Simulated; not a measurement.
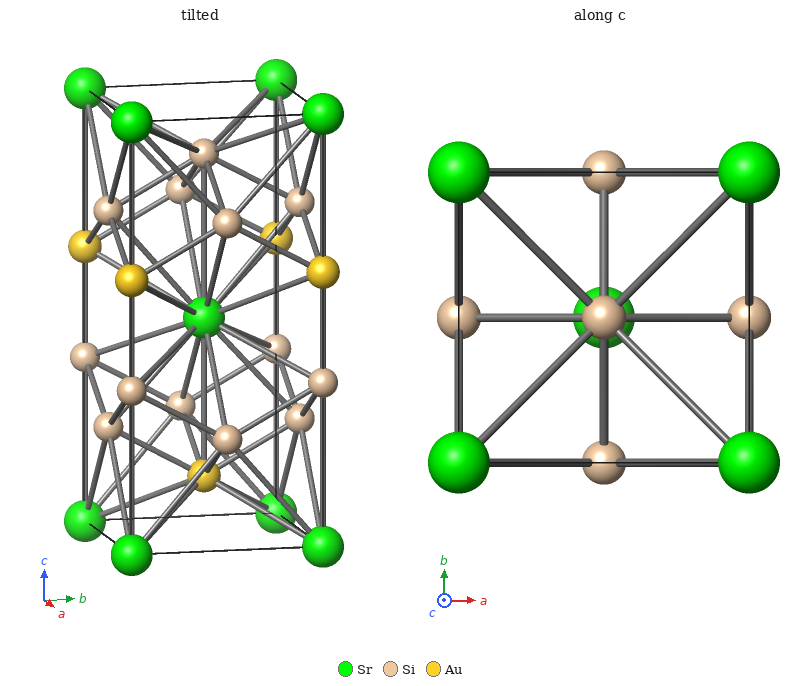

Crystal structure, ball-and-stick style, seen slightly off an axis and along the c axis. Thin lines show the conventional unit cell, with boundary atoms drawn in all their periodic places. Cell: a = 4.43 Å, b = 4.43 Å, c = 9.89 Å, α = 90.00°, β = 90.00°, γ = 90.00°.

The structure comes from a structure listed in the Materials Project. Earlier steps of the study may have refined or changed the cell and positions. The program was used for an electronic-structure calculation on it.

**Characterise what is shown.**

The solid is SrSi₃Au. Its lattice is body-centred tetragonal, its space group I4mm (No. 107). One cell contains 2 Sr, 6 Si, 2 Au, 10 atoms in all. Counting contacts within bonding distance, the coordination numbers are Sr 18, Si 8 to 10 (mean 8.7) and Au 10.

Calculation details: unnamed code, DFT r2SCAN, scalar-relativistic, plane waves, PAW; a plane-wave cutoff of 500 eV, k-points about 0.17 Å⁻¹ apart, Gaussian smearing of 0.1 eV, no spin polarisation.

**What does the calculation say: metal or gapped?**

No gap: in this calculation bands cross the Fermi level.

**State the Bader charges by element.**

Sr +1.41 e; Si -0.18 to +0.05 e; Au -1.34 e.

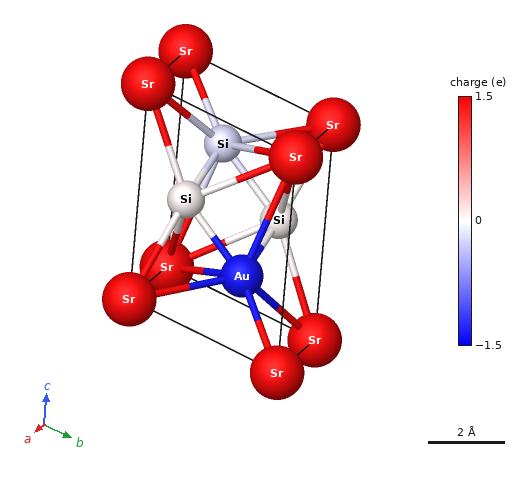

The atoms coloured by those charges. The run's cell of 5 atoms is drawn in a reduced setting, so axes and origin can differ from the first picture.

**Do the forces and the stress vanish for this geometry?**

Yes. All forces vanish to within 0.01 eV/Å. The pressure is 0.0 GPa, close to zero.

The r2SCAN single point behind this (5 atoms in its input) took 11 min of wall time on 2 threads of AMD EPYC (Zen 3), with a peak memory of 1.6 GiB. The command was `dft run input.yaml --threads 2 --pin off --max-ram 5120MiB --backend cpu --events-out ev --progress --plain --runs-dir out`. The host was shared, and the program was a development build.
